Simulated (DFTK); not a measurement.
# WC (Fm-3m) in DFTK: equation of state

Aim: energy against volume of WC in PBEsol, for its equilibrium volume and stiffness.

All numbers are computed with DFTK 0.8.2; they aren't measurements. Logs are shortened: lines on timing, memory, paths and dates and some standing lists are left out, and cuts for length are marked.

## Step 1: Starting point

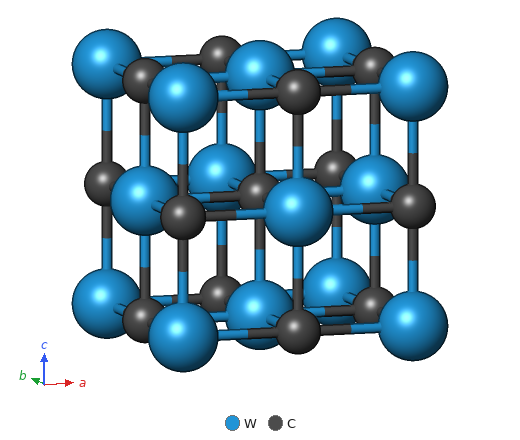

The structure, seen slightly off an axis (tungsten blue, carbon dark grey).

Measurements of this composition are mostly on another form, of space group No. 187.

## Step 2: Equation of state, PBEsol

Contents of run.jl:

```julia
using DFTK
using PseudoPotentialData
using Unitful, UnitfulAtomic
using LinearAlgebra, Printf
include("save.jl")
disable_threading()

# lattice vectors are the columns
lattice = austrip(1u"Å") * [           0.0       2.192684       2.192684;
                 2.192684            0.0       2.192684;
                 2.192684       2.192684            0.0]
symbols   = [:W, :C]
positions = [[0.0, 0.0, 0.0],
             [0.5, 0.5, 0.5]]
pseudopotentials = PseudoFamily("dojo.nc.sr.pbesol.v0_4_1.standard.upf")
elements = Dict(s => ElementPsp(s, pseudopotentials) for s in unique(symbols))
atoms    = [elements[s] for s in symbols]

build_model(lattice, positions; symmetries=true) =
    model_DFT(lattice, atoms, positions;
              functionals=PBEsol(),
              temperature=austrip(0.05u"eV"),
              smearing=Smearing.FermiDirac(),
              symmetries)
Ecut  = 41.0  # hartree
kgrid = [10, 10, 10]
tol   = 1e-6
to_GPa = ustrip(uconvert(u"GPa", 1u"hartree/bohr^3"))

results["points"] = []
for scale in [0.94, 0.96, 0.98, 1.0, 1.02, 1.04, 1.06]
    println("\n=== scale = ", scale)
    model = build_model(cbrt(scale) * lattice, positions)
    basis = PlaneWaveBasis(model; Ecut, kgrid)
    t0 = time()
    scfres = self_consistent_field(basis;
                                   tol,
                                   nbandsalg=AdaptiveBands(model; n_bands_converge=14))
    seconds = time() - t0
    @printf "SCF: %d iterations, %.1f s\n" scfres.n_iter seconds
    forces = compute_forces_cart(scfres)
    stress = compute_stresses_cart(scfres)
    @printf "V = %.5f Å^3  F = %.8f Ha  max force = %.5f eV/Å  p = %.4f GPa\n" ustrip(auconvert(u"Å^3", model.unit_cell_volume)) scfres.energies.total ustrip(auconvert(u"eV/Å", maximum(norm, forces))) (-tr(stress) / 3 * to_GPa)
    push!(results["points"], save_scf!(scfres; forces, stress, d=Dict{String,Any}("seconds" => seconds, "n_matvec" => get(scfres, :n_matvec, 0))))
end

# third-order Birch-Murnaghan fit in x = V^(-2/3)
V = [0.94, 0.96, 0.98, 1.0, 1.02, 1.04, 1.06] * abs(det(lattice))
E = [p["total"] for p in results["points"]]
x = V .^ (-2 / 3)
c = [x .^ 0 x x .^ 2 x .^ 3] \ E
Δ = c[3]^2 - 3c[2] * c[4]
if Δ > 0
    x0 = (-c[3] + sqrt(Δ)) / 3c[4]
    B0 = 4 / 9 * x0^(7 / 2) * (2c[3] + 6c[4] * x0)
    @printf "V0 = %.4f Å^3  B0 = %.2f GPa\n" ustrip(auconvert(u"Å^3", x0^(-3 / 2))) B0 * to_GPa
end
```

Potentials or basis: dojo.nc.sr.pbesol.v0_4_1.standard.upf (PBEsol).

On the command line:

```
$ julia --threads=1 run.jl  # save.jl only writes the numbers to a file and isn't shown; printed stress counts tension as positive; times include loading and compiling
```

Output:

```text
=== scale = 0.94
n     Energy            log10(ΔE)   log10(Δρ)   Diag   Δtime
---   ---------------   ---------   ---------   ----   ------
  1   -81.66183738596                   -0.54    5.7    6.84s
  2   -81.81809205502       -0.81       -1.30    2.9    4.82s
  3   -81.81992991414       -2.74       -1.61    2.4    3.31s
  4   -81.82016943314       -3.62       -2.33    1.5    3.15s
  5   -81.82018202576       -4.90       -3.09    2.6    3.78s
  6   -81.82018253653       -6.29       -3.87    2.7    3.96s
  7   -81.82018254333       -8.17       -4.71    2.7    3.62s
  8   -81.82018254394       -9.22       -5.39    3.0    4.46s
  9   -81.82018254395      -10.87       -5.97    2.5    3.71s
 10   -81.82018254395      -12.01       -6.76    2.6    3.77s
SCF: 10 iterations, 41.8 s
V = 19.81919 Å^3  F = -81.82018254 Ha  max force = 0.00000 eV/Å  p = 14.7338 GPa

=== scale = 0.96
n     Energy            log10(ΔE)   log10(Δρ)   Diag   Δtime
---   ---------------   ---------   ---------   ----   ------
[... 48 further cycles ...]
  1   -81.64924505423                   -0.56    5.6    8.67s
  2   -81.81257119595       -0.79       -1.27    2.9    5.26s
  3   -81.81477170648       -2.66       -1.55    2.5    5.03s
  4   -81.81516516298       -3.41       -2.16    1.8    3.37s
  5   -81.81519238922       -4.57       -2.83    2.1    4.98s
  6   -81.81519433921       -5.71       -3.67    2.4    8.09s
  7   -81.81519436947       -7.52       -4.37    2.9    7.22s
  8   -81.81519436998       -9.29       -5.22    2.6    4.81s
  9   -81.81519437001      -10.55       -5.72    3.1    5.20s
 10   -81.81519437001      -11.83       -6.81    2.1    5.21s
SCF: 10 iterations, 59.1 s
V = 22.34930 Å^3  F = -81.81519437 Ha  max force = 0.00000 eV/Å  p = -27.5943 GPa
V0 = 20.5334 Å^3  B0 = 389.36 GPa
```

Run time: 13 min. Hardware: 1 thread of Intel Xeon Platinum 8375C at 2.90GHz (Ice Lake), shared host; peak memory 1.8 GiB.

What came out:

| Property | Result |
| --- | --- |
| Equilibrium volume | 10.27 Å³/atom |
| Bulk modulus | 389 GPa |
| Pressure derivative of the bulk modulus | 4.3 |

Energy against volume, from the lowest point:
| volume (Å³/atom) | energy (meV/atom) |
| --- | --- |
| 9.910 | 15.58 |
| 10.120 | 2.11 |
| 10.331 | 0.00 |
| 10.542 | 8.07 |
| 10.753 | 25.29 |
| 10.964 | 50.70 |
| 11.175 | 83.45 |

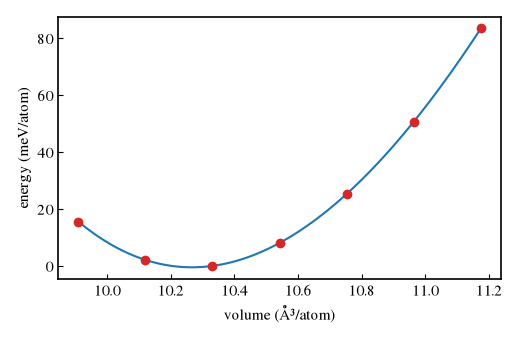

Energy against volume with the fitted curve.

The run has no spin-orbit coupling, so splittings on W are missing.

## Step 3: Single point, PBEsol, 9.91 Å³/atom (volume scaled by 0.94)

run.jl is that of step 2.

Potentials or basis: dojo.nc.sr.pbesol.v0_4_1.standard.upf (PBEsol).

On the command line:

```
$ julia --threads=1 run.jl  # one pass of the loop, scale = 0.94; save.jl only writes the numbers to a file and isn't shown; printed stress counts tension as positive; times include loading and compiling
```

Run time: 42 s. Hardware: 1 thread of Intel Xeon Platinum 8375C at 2.90GHz (Ice Lake), shared host.

It converged, with:

```
Free energy            : -2226.4406 eV
Pressure               : 14.7 GPa
Band gap on the k mesh : none (metal or under the smearing width)
```

## Step 4: Single point, PBEsol, 10.12 Å³/atom (volume scaled by 0.96)

run.jl is that of step 3.

On the command line:

```
$ julia --threads=1 run.jl  # one pass of the loop, scale = 0.96; save.jl only writes the numbers to a file and isn't shown; printed stress counts tension as positive; times include loading and compiling
```

Wall time 42 s (1 thread of Intel Xeon Platinum 8375C at 2.90GHz (Ice Lake), shared host).

It converged, with:

```yaml
Free_energy: -2226.4675 eV
Pressure: 5.6 GPa
Band_gap_on_the_k_mesh: none (metal or under the smearing width)
```

## Step 5: Single point, PBEsol, 10.33 Å³/atom (volume scaled by 0.98)

run.jl is that of step 4.

On the command line:

```
$ julia --threads=1 run.jl  # one pass of the loop, scale = 0.98; save.jl only writes the numbers to a file and isn't shown; printed stress counts tension as positive; times include loading and compiling
```

Wall time 45 s (1 thread of Intel Xeon Platinum 8375C at 2.90GHz (Ice Lake), shared host).

The run converged. Its results:

| Quantity | Value |
| --- | --- |
| Free energy | -2226.4718 eV |
| Pressure | -2.5 GPa |
| Band gap on the k mesh | none (metal or under the smearing width) |

## Step 6: Single point, PBEsol, 10.54 Å³/atom

run.jl is that of step 5.

Potentials or basis: dojo.nc.sr.pbesol.v0_4_1.standard.upf (PBEsol).

On the command line:

```
$ julia --threads=1 run.jl  # one pass of the loop, scale = 1.0; save.jl only writes the numbers to a file and isn't shown; printed stress counts tension as positive; times include loading and compiling
```

Run time: 41 s. Hardware: 1 thread of Intel Xeon Platinum 8375C at 2.90GHz (Ice Lake), shared host.

Results (log left out):

- Free energy: -2226.4556 eV
- Pressure: -9.9 GPa
- Band gap on the k mesh: none (metal or under the smearing width)

## Step 7: Single point, PBEsol, 10.75 Å³/atom (volume scaled by 1.02)

run.jl is that of step 6.

On the command line:

```
$ julia --threads=1 run.jl  # one pass of the loop, scale = 1.02; save.jl only writes the numbers to a file and isn't shown; printed stress counts tension as positive; times include loading and compiling
```

It took 60 s on 1 thread of Intel Xeon Platinum 8375C at 2.90GHz (Ice Lake), shared host.

The run converged. Its results:

```yaml
Free_energy: -2226.4212 eV
Pressure: -16.4 GPa
Band_gap_on_the_k_mesh: none (metal or under the smearing width)
```

## Step 8: Single point, PBEsol, 10.96 Å³/atom (volume scaled by 1.04)

run.jl is that of step 7.

On the command line:

```
$ julia --threads=1 run.jl  # one pass of the loop, scale = 1.04; save.jl only writes the numbers to a file and isn't shown; printed stress counts tension as positive; times include loading and compiling
```

Run time: 59 s. Hardware: 1 thread of Intel Xeon Platinum 8375C at 2.90GHz (Ice Lake), shared host.

It converged, with:

```yaml
Free_energy: -2226.3704 eV
Pressure: -22.3 GPa
Band_gap_on_the_k_mesh: none (metal or under the smearing width)
```

## Step 9: Single point, PBEsol, 11.17 Å³/atom (volume scaled by 1.06)

run.jl is that of step 8.

Potentials or basis: dojo.nc.sr.pbesol.v0_4_1.standard.upf (PBEsol).

On the command line:

```
$ julia --threads=1 run.jl  # one pass of the loop, scale = 1.06; save.jl only writes the numbers to a file and isn't shown; printed stress counts tension as positive; times include loading and compiling
```

Wall time 59 s (1 thread of Intel Xeon Platinum 8375C at 2.90GHz (Ice Lake), shared host).

The run converged. Its results:

```
Free energy            : -2226.3049 eV
Pressure               : -27.6 GPa
Band gap on the k mesh : none (metal or under the smearing width)
```
